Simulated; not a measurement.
**A series of single points on Pt**

System: Pt (1 atom in the cell).
Method: DFT PBEsol, scalar-relativistic, plane waves, PAW, no spin polarisation.

The 5 runs differ only in the geometry, by a strain of the cell at fixed fractional positions. Against run 3, the strain is εxx = η and εyy = η. The structure derives from a Materials Project entry.

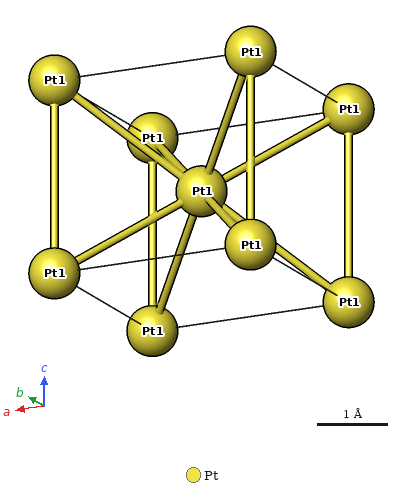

Figure 1. The structure of run 3 (ball-and-stick view of the cell 2 times as large as that of the calculation, set on its symmetry axes, seen at an oblique angle; atoms are numbered from 1 in the order of the input). An atom can appear more than once, as a periodic image.

## Input of run 3
```yaml
crystal:
  lattice:
    - [-1.58422, 1.58422, 1.4574824]
    - [1.58422, -1.58422, 1.4574824]
    - [1.58422, 1.58422, -1.4574824]
  atoms:
    - { symbol: Pt, position: [0.0, 0.0, 0.0] }
basis:
  ecutwfc: 420
kpoints:
  mp_grid: { grid: [22, 22, 22] }
hamiltonian:
  xc: pbesol
scf:
  occupations: { method: gaussian, width: 0.15 }
output:
  forces: true
  stress: true
  eigenvalues: true
```

Command:
```bash
dft run input.yaml --threads 1 --pin off --max-ram 2560MiB --backend cpu --events-out ev --progress --plain --runs-dir out
```

Run 2 differs from it as follows:
```diff
-    - [-1.58422, 1.58422, 1.4574824]
-    - [1.58422, -1.58422, 1.4574824]
-    - [1.58422, 1.58422, -1.4574824]
+    - [-1.5208512, 1.5208512, 1.4574824]
+    - [1.5208512, -1.5208512, 1.4574824]
+    - [1.5208512, 1.5208512, -1.4574824]
```

## Results, with one run withheld

| run | strain parameter η (%) | free energy per atom, from the lowest run given (meV) | pressure (GPa) |
| --- | --- | --- | --- |
| 1 | −8.0000 | 724.29 | 97.21 |
| 2 | −4.0000 | ? | ? |
| 3 | 0.0000 | 23.87 | 11.46 |
| 4 | 4.0000 | 0.00 | −10.61 |
| 5 | 8.0000 | 112.39 | −24.20 |

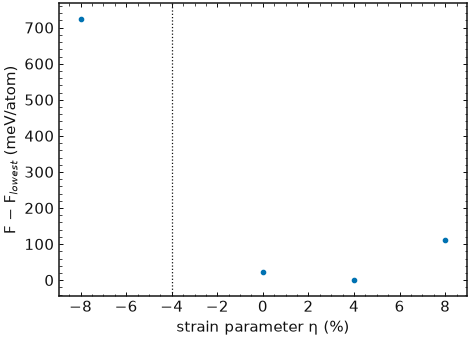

Figure 2. Free energy per atom of the runs given; the dotted line marks run 2.

Fit the runs given and predict run 2.

A quadratic polynomial in the coordinate, fitted to the 4 runs given, misses them by at most 17.74 meV per atom. With x = η − 1.0000, it reads F = 5.4746 − 25.709 x + 5.9904 x² (meV per atom). At run 2 it gives 283.78 meV per atom, and the run itself gives 239.24. The fit has its minimum at η = 3.1459 %.

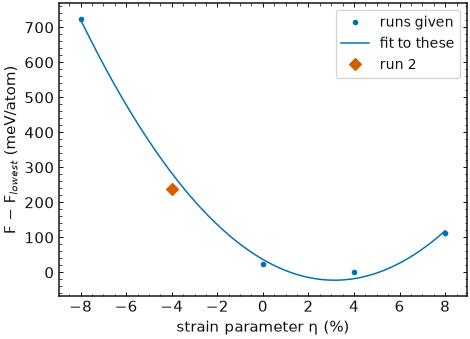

Figure 3. The fit and the withheld run.

## Output, shortened to warnings, some set-up lines, iterations and results (run 2)
```
Basis set: ecut = 420 eV, 249 PW (Γ), exchange–correlation on 36×36×36 points (8 copies of the dense FFT grid, shifted against one another)
Symmetry: 16 space group operations
k-points: 834 of 10648
Initial density: superposition of atomic densities (neutral atoms: chi_scale 0, normalization atom), corrected by the library's trained network
[...]
SCF iter   1: F=—  HF=-12383.503176 eV  |F-HF|=—  |Δ(HF+E_count)|=         —  Δρ=6.20e-3  dr2=2.65e-3  ethr=1.77e-3  ⟨swp⟩=5.0  Hψ=59474  notcnv=0
SCF iter   2: F=—  HF=-12383.502173 eV  |F-HF|=—  |Δ(HF+E_count)|=   1.00e-3  Δρ=2.40e-3  dr2=1.58e-4  ethr=1.47e-5  ⟨swp⟩=2.4  Hψ=22986  notcnv=0
SCF iter   3: F=—  HF=-12383.502197 eV  |F-HF|=—  |Δ(HF+E_count)|=   2.37e-5  Δρ=1.12e-3  dr2=3.24e-5  ethr=8.77e-7  ⟨swp⟩=1.9  Hψ=17354  notcnv=0
SCF iter   4: F=—  HF=-12383.502208 eV  |F-HF|=—  |Δ(HF+E_count)|=   1.16e-5  Δρ=6.50e-5  dr2=1.68e-7  ethr=1.80e-7  ⟨swp⟩=1.9  Hψ=17382  notcnv=0
SCF iter   5: F=-12383.502208 eV  HF=-12383.502208 eV  |F-HF|=5.40e-10  |Δ(HF+E_count)|=   6.14e-8  Δρ=1.06e-5  dr2=3.90e-9  ethr=9.33e-10  ⟨swp⟩=2.1  Hψ=14531  notcnv=0
SCF iter   6: F=-12383.502208 eV  HF=-12383.502208 eV  |F-HF|=1.82e-12  |Δ(HF+E_count)|=   1.02e-9  Δρ=4.84e-7  dr2=8.04e-12  ethr=2.16e-11  ⟨swp⟩=1.2  Hψ=33324  notcnv=0
SCF 1 converged in 6 iterations: F = -12383.502208 eV  dr2 = 8.04e-12
SCF converged after 6 iterations
Free energy (F): -12383.502208 eV
Harris-Foulkes:  -12383.502208 eV  (|F-HF|=1.82e-12)
Internal energy: -12383.491546 eV  (E = F + TS)
E sigma→0 (E₀):  -12383.496877 eV
Entropy (-TS):   -0.010662 eV (-10.662 meV/atom)
Fermi energy:    26.592254 eV
--- Per-component energies (eV) ---
  E_band       = -75.273507
  E_kinetic    = 643.981271
  E_local      = -1316.453498  (includes V_loc(G=0)·N_el)
  E_nonlocal   = 203.496912
  E_hartree    = 495.582556
  E_xc         = -262.537251
  E_vxc        = -305.315926  (∫ρ·V_xc dr)
  E_paw        = -9317.086268  (= ΣΔE_a)
  E_vpaw       = -292.147549  (= ΣTr[D̂ρ^β])
  E_aug_tail   = 0.000194  (compensation charges beyond the density's cutoff)
  E_ewald      = -2830.762444
  E_core_change = 0.286981  (= ΣΔE_core)
  E_smearing   = -0.010662  (= −TS)
  E_closure    = 0.000000  (closes the sum)
  Σ components = -12383.502208   (vs F -12383.502208, Δ=0.00e0)
--- Forces (eV/Å), atoms counted from 1 ---
  atom   1  Pt     0.00000000     0.00000000    -0.00000000
  max |Σ_I F_I| component: 1.97e-31 eV/Å
--- Stress (GPa, compression-positive) ---
       47.689247       0.000000       0.000000
        0.000000      47.689247       0.000000
        0.000000      -0.000000      41.438773
  P = ⅓ Tr σ = 45.6058 GPa (456.058 kbar)
```

Notes: Spin–orbit coupling is left out, which matters for Pt.

Time and hardware: 5 timed runs behind this (PBEsol single point) needed 2 to 6 s of wall time each (median 4.9 s), on one thread of Intel Xeon Platinum 8488C (Sapphire Rapids). The hosts were shared, and the program was a development build.
